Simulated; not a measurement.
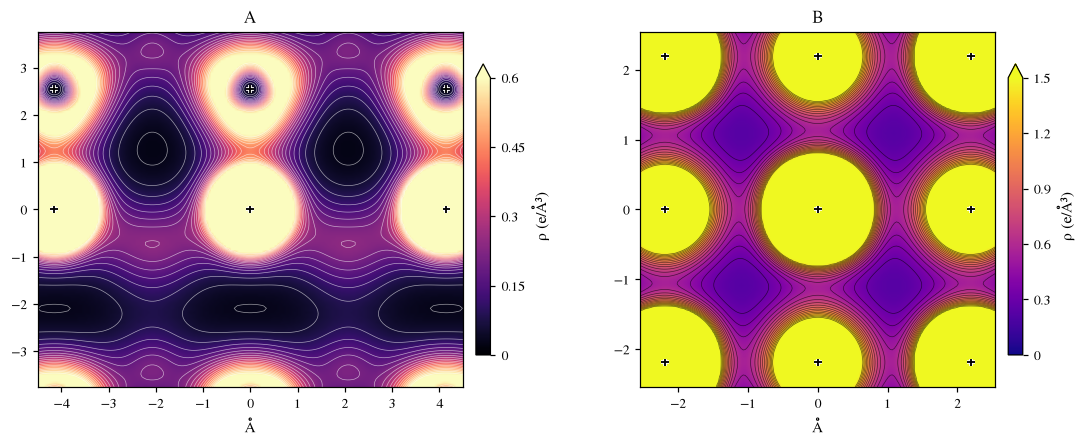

The valence pseudo-density of 2 systems, each on a plane through atoms (crosses mark nuclei in the plane).

These are results of an electronic-structure code, DFT PBEsol, scalar-relativistic, plane waves, PAW, not measurements.

System 1: NbN, the (010) plane of the conventional cell. Space group Fm-3m.

```xyz
8
Lattice="4.3805 0.0000 0.0000 0.0000 4.3805 0.0000 0.0000 0.0000 4.3805" Properties=species:S:1:pos:R:3 pbc="T T T"
Nb    2.1902    0.0000    0.0000
Nb    0.0000    2.1902    0.0000
Nb    0.0000    0.0000    2.1902
Nb    2.1902    2.1902    2.1902
N     0.0000    0.0000    0.0000
N     2.1902    2.1902    0.0000
N     2.1902    0.0000    2.1902
N     0.0000    2.1902    2.1902
```

System 2: InP, the (100) plane of the conventional cell. Space group P6₃mc; a cell that goes back to a database of computed crystals (as listed there, or changed since), not necessarily the ambient phase.

```xyz
4
Lattice="4.1487 0.0000 0.0000 -2.0743 3.5929 0.0000 0.0000 0.0000 6.8110" Properties=species:S:1:pos:R:3 pbc="T T T"
In    2.0744    1.1976    3.4070
In    0.0000    2.3953    0.0015
P     2.0744    1.1976    5.9581
P     0.0000    2.3953    2.5526
```

Question: Which map belongs to which system?

Answer: Panel A is system 2, InP: the plane holds In and P. In–P (2.55 Å): ρ is about 0.44 e/Å³ halfway. Panel B is system 1, NbN: the plane holds Nb and N. Nb–N (2.19 Å): the density is about 0.56 e/Å³ at the midpoint.

Of two timed runs behind this (PBEsol cell relaxation; inputs of 2 to 4 atoms), the shorter needed 14 s of wall time and the longer 73 s, on one thread of AMD EPYC 7R43 (Zen 3) or Arm Neoverse V1. Launch command of the longer: `dft run input.yaml --threads 1 --pin off --max-ram 2560MiB --backend cpu --events-out ev --progress --plain --runs-dir out`. The hosts were shared, and the program was a development build.
